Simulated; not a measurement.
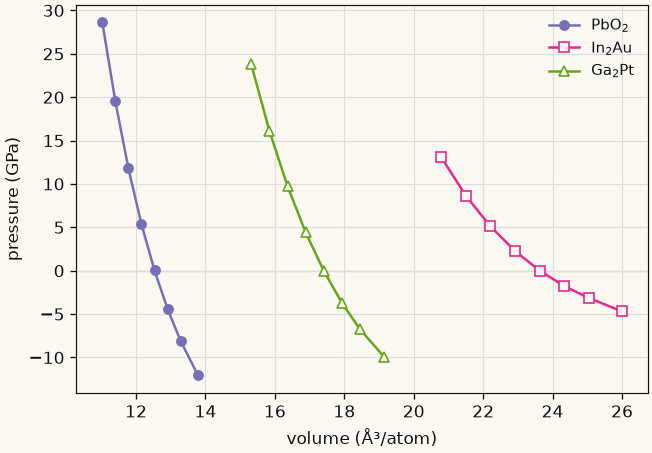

Method: third-order Birch-Murnaghan fit to density functional energies at scaled volumes of the given relaxed cell, shape and atoms relaxed at each volume (as far as symmetry leaves them free); energies count from the fitted minimum; plane waves with PAW datasets, Γ-centred k mesh. Level: r2SCAN, no spin polarisation.

```csv
setting,value
wave cutoff,500 eV
occupations,Gaussian
smearing width,0.1 eV
```

Figure. Pressure against volume, with one curve for each compound, for Ga₂Pt, In₂Au and PbO₂ (all in space group Fm-3m (No. 225)).

Settings that differ: PbO2: k mesh 14×14×14; In2Au: k mesh 12×12×12; Ga2Pt: k mesh 12×12×12.

The fitted equilibrium volumes, smallest first, are PbO₂ 12.53, Ga₂Pt 17.41, In₂Au 23.63 Å³/atom. The fitted bulk moduli, smallest first, are In₂Au 66, Ga₂Pt 134, PbO₂ 162 GPa. For PbO₂, the pressure falls from 28.63 GPa at volume 11.028 Å³/atom to −12.06 GPa at 13.785 Å³/atom, and changes sign near 12.53 Å³/atom. For In₂Au, the pressure falls from 13.08 GPa at volume 20.792 Å³/atom to −4.67 GPa at 25.990 Å³/atom, and changes sign near 23.63 Å³/atom. For Ga₂Pt, the pressure falls from 23.80 GPa at volume 15.318 Å³/atom to −9.94 GPa at 19.148 Å³/atom, and changes sign near 17.41 Å³/atom.

One of the inputs:
```
crystal:
  lattice:
    - [0.0, 3.251, 3.251]
    - [3.251, 0.0, 3.251]
    - [3.251, 3.251, 0.0]
  atoms:
    - { symbol: In, position: [0.25, 0.25, 0.25] }
    - { symbol: In, position: [0.75, 0.75, 0.75] }
    - { symbol: Au, position: [0.0, 0.0, 0.0] }
basis:
  ecutwfc: 500
kpoints:
  mp_grid: { grid: [12, 12, 12] }
hamiltonian:
  xc: r2scan
scf:
  occupations: { method: gaussian, width: 0.1 }
output:
  forces: true
  stress: true
  eigenvalues: true
relax:
  adjacent_minimum: "off"
  f_tol: 0.005
  max_steps: 80
  cell: { stress_tol: 0.05 }
```

Command:
```bash
dft run input.yaml --threads 1 --pin off --max-ram 2560MiB --backend cpu --events-out ev --progress --plain --runs-dir out
```

Wall-clock times with 3 atoms in the input, where recorded: r2SCAN single point (21 runs), 7.4 to 27 s each; r2SCAN cell relaxation (2 runs), 26 to 99 s each. They ran on one thread of Arm Neoverse V1 or Arm Neoverse V2. This isn't a like-for-like benchmark. The hosts were shared with other jobs. The program was a development build.
